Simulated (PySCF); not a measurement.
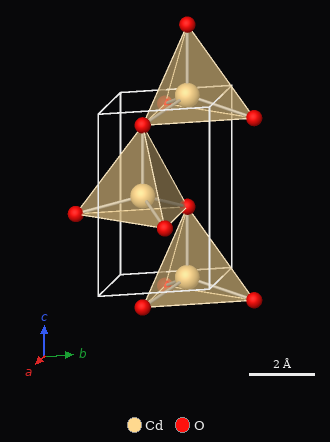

**Figure 1.** The structure (polyhedral view of the cell of the calculation, seen slightly off an axis; polyhedra are completed across the faces of the cell).

# Charges calculation, with input and output: CdO

The run: charges calculation of CdO (4 atoms in the cell). Method and program: Kohn-Sham DFT of a periodic cell in Gaussian orbitals, PBE0(a), DZVP-MOLOPT-HYB/GTH-HYB (UZH), no spin polarisation (PySCF 2.14.0).

The structure derives from a Materials Project entry. It belongs to a series of runs on one base structure; here: exact exchange share = 0.35.

Output
```
Discarded 0 diffused primitive functions, 0 contracted functions

PySCF version 2.14.0

[INPUT] verbose = 4
[INPUT] num. atoms = 4
[INPUT] num. electrons = 36
[INPUT] charge = 0
[INPUT] spin (= nelec alpha-beta = 2S) = 0
[INPUT] symmetry False subgroup None
[INPUT] Mole.unit = angstrom
[INPUT] Symbol           X                Y                Z      unit          X                Y                Z       unit  Magmom
[INPUT]  1 Cd    -0.000000000000   2.103803533982   5.720826635204 AA   -0.000000000000   3.975612499118  10.810795546652 Bohr   0.0
[INPUT]  2 Cd     1.821947305000   1.051901766991   2.856579580204 AA    3.442981419839   1.987806249559   5.398153059610 Bohr   0.0
[INPUT]  3 O     -0.000000000000   2.103803533982   2.212564857735 AA   -0.000000000000   3.975612499118   4.181141613957 Bohr   0.0
[INPUT]  4 O      1.821947305000   1.051901766991   5.076811912735 AA    3.442981419839   1.987806249559   9.593784100999 Bohr   0.0

nuclear repulsion = -97.6932184581202
number of shells = 14
number of NR pGTOs = 250
number of NR cGTOs = 76
basis = {'Cd': 'DZVP-MOLOPT-HYB-GTH-q12', 'O': 'DZVP-MOLOPT-HYB-GTH-q6'}
ecp = {}
lattice vectors  a1 [6.885962840, 0.000000000, 0.000000000]
                 a2 [-3.442981420, 5.963418749, 0.000000000]
                 a3 [0.000000000, 0.000000000, 10.825284974]
dimension = 3
low_dim_ft_type = None
Cell volume = 444.528
exp_to_discard = 0.02
rcut = 28.779090252020747 (nimgs = [5 5 3])
precision = 1e-08
pseudo = {'Cd': 'GTH-HYB-q12', 'O': 'GTH-HYB-q6'}
ke_cutoff = 310
    = [57 57 87] mesh (282663 PWs)

******** <class 'pyscf.pbc.dft.krks.KRKS'> ********
method = KRKS
initial guess = minao
damping factor = 0
level_shift factor = 0
DIIS = <class 'pyscf.scf.diis.CDIIS'>
diis_start_cycle = 1
diis_space = 8
diis_damp = 0
SCF conv_tol = 1e-07
SCF conv_tol_grad = None
SCF max_cycles = 60
direct_scf = True
direct_scf_tol = 1e-13

******** PBC SCF flags ********
N kpts = 4
Exchange divergence treatment (exxdiv) = ewald
    madelung (= occupied orbital energy shift) = 0.2339794839002015
    Total energy shift due to Ewald probe charge = -1/2 * Nelec*madelung = -4.2116307102
DF object = <pyscf.pbc.df.df.GDF object>
XC functionals = 0.35*HF + 0.65*GGA_X_PBE, GGA_C_PBE
small_rho_cutoff = 0
radial grids:
    Treutler-Ahlrichs [JCP 102, 346 (1995); DOI:10.1063/1.469408] (M4) radial grids

becke partition: Becke, JCP 88, 2547 (1988); DOI:10.1063/1.454033
pruning grids: <function nwchem_prune>
grids dens level: 3
symmetrized grids: False
atomic radii adjust function: <function treutler_atomic_radii_adjust>
Set gradient conv threshold to 0.000316228

******** <class 'pyscf.pbc.df.rsdf_builder._RSNucBuilder'> ********
mesh = [13 13 17] (2873 PWs)
ke_cutoff = 10.780304775956196
omega = 0.40603657394791876
exclude_d_aux = False
exclude_dd_block = True
j2c_eig_always = False
has_long_range = True
tot grids = 71491
cell vol = 444.528202  sum(weights) = 444.680113
nelec by numeric integration = 36.00058829340542
init E= -125.339001711712
  HOMO = 0.0939210926409  LUMO = 0.11906849283  gap/eV = 0.68430
nelec by numeric integration = 36.00018640336921
cycle= 1 E= -125.05279143002  delta_E= 0.286  |g|= 2.26  |ddm|= 6.58
  HOMO = 0.350411341944  LUMO = 0.351910129366  gap/eV = 0.04078
nelec by numeric integration = 36.00089147871274
cycle= 2 E= -124.508169741601  delta_E= 0.545  |g|= 3.79  |ddm|=  5.1
  HOMO = 0.188381092494  LUMO = 0.256170884116  gap/eV = 1.84465
nelec by numeric integration = 36.00032839041424
cycle= 3 E= -125.317022384396  delta_E= -0.809  |g|= 0.235  |ddm|= 3.96
  HOMO = 0.172639223551  LUMO = 0.276680701673  gap/eV = 2.83111
nelec by numeric integration = 36.00033447160901
cycle= 4 E= -125.319963958327  delta_E= -0.00294  |g|= 0.0458  |ddm|= 0.275
  HOMO = 0.17243882928  LUMO = 0.281040130905  gap/eV = 2.95519
nelec by numeric integration = 36.00033697775004
cycle= 5 E= -125.320130080624  delta_E= -0.000166  |g|= 0.00562  |ddm|= 0.085
  HOMO = 0.172479425425  LUMO = 0.281426616315  gap/eV = 2.96460
nelec by numeric integration = 36.000335082372466
cycle= 6 E= -125.320165607753  delta_E= -3.55e-05  |g|= 0.00362  |ddm|= 0.0635
  HOMO = 0.172767359932  LUMO = 0.28166002863  gap/eV = 2.96312
nelec by numeric integration = 36.00033232612209
cycle= 7 E= -125.320194784161  delta_E= -2.92e-05  |g|= 0.000832  |ddm|= 0.106
  HOMO = 0.172817717389  LUMO = 0.281616544962  gap/eV = 2.96057
nelec by numeric integration = 36.00033170564388
cycle= 8 E= -125.320196327174  delta_E= -1.54e-06  |g|= 0.000591  |ddm|= 0.0266
  HOMO = 0.172818004592  LUMO = 0.281608322822  gap/eV = 2.96034
nelec by numeric integration = 36.0003316500778
cycle= 9 E= -125.320196367251  delta_E= -4.01e-08  |g|= 0.000225  |ddm|= 0.00256
  HOMO = 0.172806009752  LUMO = 0.281599508093  gap/eV = 2.96042
nelec by numeric integration = 36.00033162933934
Extra cycle  E= -125.320196364058  delta_E= 3.19e-09  |g|= 0.000405  |ddm|= 0.000684
converged SCF energy = -125.320196364058
levels (eV)
k  0.0000  0.0000  0.0000   -14.193 -13.881 -3.286 -3.286 -3.166 -3.129 -3.129 -2.487 -2.487 -2.241 -2.241 -2.037 0.475 3.989 3.989 4.649 4.702 4.702 7.663 12.171 14.967 20.822 20.822
k  0.0000  0.5000  0.0000   -13.911 -13.815 -3.123 -3.031 -2.712 -2.669 -2.592 -2.460 -2.324 -2.195 -2.107 -2.091 0.844 1.471 2.239 2.700 3.653 3.892 12.510 13.800 15.257 15.721 17.558
k  0.5000  0.0000  0.0000   -13.911 -13.815 -3.123 -3.031 -2.712 -2.669 -2.592 -2.460 -2.324 -2.195 -2.107 -2.091 0.844 1.471 2.239 2.700 3.653 3.892 12.510 13.799 15.257 15.721 17.558
k  0.5000  0.5000  0.0000   -13.911 -13.815 -3.123 -3.031 -2.712 -2.669 -2.592 -2.460 -2.324 -2.195 -2.107 -2.091 0.844 1.471 2.239 2.700 3.653 3.892 12.510 13.799 15.257 15.721 17.558
Mulliken charges [ 1.0762   1.07615 -1.07611 -1.07624]
 ** Mulliken pop on meta-lowdin orthogonal AOs **
 ** Mulliken pop  **
pop of  0 Cd 5s           0.49023
pop of  0 Cd 6s           0.00103
pop of  0 Cd 5px          0.00713
pop of  0 Cd 5py          0.00713
pop of  0 Cd 5pz          0.00845
pop of  0 Cd 6px          0.02099
pop of  0 Cd 6py          0.02099
pop of  0 Cd 6pz          0.02205
pop of  0 Cd 4dxy         1.99617
pop of  0 Cd 4dyz         1.99688
pop of  0 Cd 4dz^2        1.99358
pop of  0 Cd 4dxz         1.99688
pop of  0 Cd 4dx2-y2      1.99617
pop of  0 Cd 5dxy         0.00226
pop of  0 Cd 5dyz         0.00702
pop of  0 Cd 5dz^2        0.00272
pop of  0 Cd 5dxz         0.00702
pop of  0 Cd 5dx2-y2      0.00226
pop of  0 Cd 4f-3         0.00100
pop of  0 Cd 4f-2         0.00121
pop of  0 Cd 4f-1         0.00233
pop of  0 Cd 4f+0         0.00152
pop of  0 Cd 4f+1         0.00233
pop of  0 Cd 4f+2         0.00121
pop of  0 Cd 4f+3         0.00390
pop of  1 Cd 5s           0.49027
pop of  1 Cd 6s           0.00103
pop of  1 Cd 5px          0.00713
pop of  1 Cd 5py          0.00713
pop of  1 Cd 5pz          0.00845
pop of  1 Cd 6px          0.02099
pop of  1 Cd 6py          0.02099
pop of  1 Cd 6pz          0.02204
pop of  1 Cd 4dxy         1.99617
pop of  1 Cd 4dyz         1.99688
pop of  1 Cd 4dz^2        1.99358
pop of  1 Cd 4dxz         1.99688
pop of  1 Cd 4dx2-y2      1.99617
pop of  1 Cd 5dxy         0.00226
pop of  1 Cd 5dyz         0.00702
pop of  1 Cd 5dz^2        0.00272
pop of  1 Cd 5dxz         0.00702
pop of  1 Cd 5dx2-y2      0.00226
pop of  1 Cd 4f-3         0.00100
pop of  1 Cd 4f-2         0.00121
pop of  1 Cd 4f-1         0.00233
pop of  1 Cd 4f+0         0.00152
pop of  1 Cd 4f+1         0.00233
pop of  1 Cd 4f+2         0.00121
pop of  1 Cd 4f+3         0.00390
pop of  2 O 2s            1.91069
pop of  2 O 3s            0.00321
pop of  2 O 2px           1.79770
pop of  2 O 2py           1.79770
pop of  2 O 2pz           1.83707
pop of  2 O 3px           0.01780
pop of  2 O 3py           0.01780
pop of  2 O 3pz           0.02410
pop of  2 O 3dxy          0.00024
pop of  2 O 3dyz          0.00031
pop of  2 O 3dz^2         0.00033
pop of  2 O 3dxz          0.00031
pop of  2 O 3dx2-y2       0.00024
pop of  3 O 2s            1.91070
pop of  3 O 3s            0.00321
pop of  3 O 2px           1.79773
pop of  3 O 2py           1.79773
pop of  3 O 2pz           1.83711
pop of  3 O 3px           0.01779
pop of  3 O 3py           0.01779
pop of  3 O 3pz           0.02409
pop of  3 O 3dxy          0.00024
pop of  3 O 3dyz          0.00031
pop of  3 O 3dz^2         0.00033
pop of  3 O 3dxz          0.00031
pop of  3 O 3dx2-y2       0.00024
 ** Mulliken atomic charges  **
charge of    0Cd =      1.40756
charge of    1Cd =      1.40751
charge of    2O =     -1.40748
charge of    3O =     -1.40758
```

The run was set up as follows.

The input
```python
import json
import numpy as np
from pyscf.pbc import gto, scf, dft, df
from pyscf.pbc.tools import pyscf_ase
import spglib
from ase import Atoms
from ase.io import read

conv = read('CdO.cif')
a, x, z = spglib.find_primitive((conv.cell[:], conv.get_scaled_positions(), conv.numbers), symprec=1e-4)
atoms = Atoms(z, cell=a, scaled_positions=x, pbc=True)
cell = pyscf_ase.cell_from_ase(atoms)
cell.basis = {'Cd': 'DZVP-MOLOPT-HYB-GTH-q12', 'O': 'DZVP-MOLOPT-HYB-GTH-q6'}
cell.pseudo = {'Cd': 'GTH-HYB-q12', 'O': 'GTH-HYB-q6'}
cell.ke_cutoff = 310  # hartree
cell.exp_to_discard = 0.02
cell.precision = 1e-08
cell.max_memory = 5040  # MB
cell.verbose = 4
cell.build()

res = {}
kpts = cell.make_kpts([2, 2, 1])
mf = dft.KRKS(cell, kpts, xc='0.35*HF + 0.65*GGA_X_PBE, GGA_C_PBE', exxdiv='ewald')
mf = mf.density_fit()
mf.with_df._cderi = 'cderi.h5'  # three-centre integrals saved by an earlier run on this cell, basis and mesh
mf.conv_tol = 1e-07
mf.max_cycle = 60

mf.kernel()
res.update(converged=bool(mf.converged), e_tot=mf.e_tot, nelec=cell.nelectron, nao=cell.nao, mesh=list(map(int, cell.mesh)), a=cell.lattice_vectors().tolist(), coords=cell.atom_coords().tolist(),
           mo_energy=[np.real(x).tolist() for x in mf.mo_energy], mo_occ=[np.real(x).tolist() for x in mf.mo_occ])
res.update(kpts=cell.get_scaled_kpts(kpts).tolist())
res['parts'] = {k: float(np.real(v)) for k, v in mf.scf_summary.items() if np.isscalar(v)}
json.dump(res, open('results.json', 'w'))
if not mf.converged:
    raise SystemExit('SCF not converged')

print('levels (eV)')
for i, kp in enumerate(res['kpts'][:40]):
    print('k %7.4f %7.4f %7.4f  ' % tuple(kp), ' '.join('%.3f' % (x * 27.211386) for x in res['mo_energy'][i][:23]))

# Mulliken populations
dm, s = np.asarray(mf.make_rdm1()), np.asarray(mf.get_ovlp())
sites = cell.aoslice_by_atom()[:, 2:]
tot = np.einsum('kij,kji->i', dm, s).real / len(kpts)
res['mulliken'] = [cell.atom_charge(i) - tot[a0:a1].sum() for i, (a0, a1) in enumerate(sites)]
print('Mulliken charges', np.round(res['mulliken'], 5))
res['meta_lowdin'] = mf.mulliken_meta()[1].tolist()
res['done'] = True
json.dump(res, open('results.json', 'w'))
```

File CdO.cif
```
data_CdO
_cell_length_a 3.64389461
_cell_length_b 3.64389461
_cell_length_c 5.72849411
_cell_angle_alpha 90.00000000
_cell_angle_beta 90.00000000
_cell_angle_gamma 120.00000000
_space_group_name_H-M_alt 'P6_3mc'
_space_group_name_Hall 'P 6c -2c'
_space_group_IT_number 186
loop_
_space_group_symop_operation_xyz
'x,y,z'
'x-y,x,z+1/2'
'-y,x-y,z'
'-x,-y,z+1/2'
'-x+y,-x,z'
'y,-x+y,z+1/2'
'y,x,z+1/2'
'x,x-y,z'
'x-y,-y,z+1/2'
'-y,-x,z'
'-x,-x+y,z+1/2'
'-x+y,y,z'
loop_
_atom_site_label
_atom_site_type_symbol
_atom_site_symmetry_multiplicity
_atom_site_Wyckoff_symbol
_atom_site_fract_x
_atom_site_fract_y
_atom_site_fract_z
_atom_site_occupancy
Cd1 Cd 2 b 0.3333333333 0.6666666667 0.9986615200 1
O1 O 2 b 0.3333333333 0.6666666667 0.3862384800 1
```

Launched with:
```bash
OMP_NUM_THREADS=4 python -u run.py > log
```

Results in brief

```tsv
quantity	value
outcome	converged
space group (tolerance 0.01 Å)	P6₃mc (186)
electrons treated	36
free energy	−3410.1363 eV
total energy	−3410.1363 eV
Fermi energy of the self-consistent step	4.702 eV
gap on the k-point mesh	2.96 eV
hardware	4 threads of Arm Neoverse V1, 24 GiB of memory available, shared host
wall time	63 s (CPU time 3.9 min)
peak memory	1.8 GiB
```

Points of doubt noted for this run: coarse mesh; mesh coarse for exact exchange. The k-point mesh is coarse for a cell of this size, so the results may not be converged.
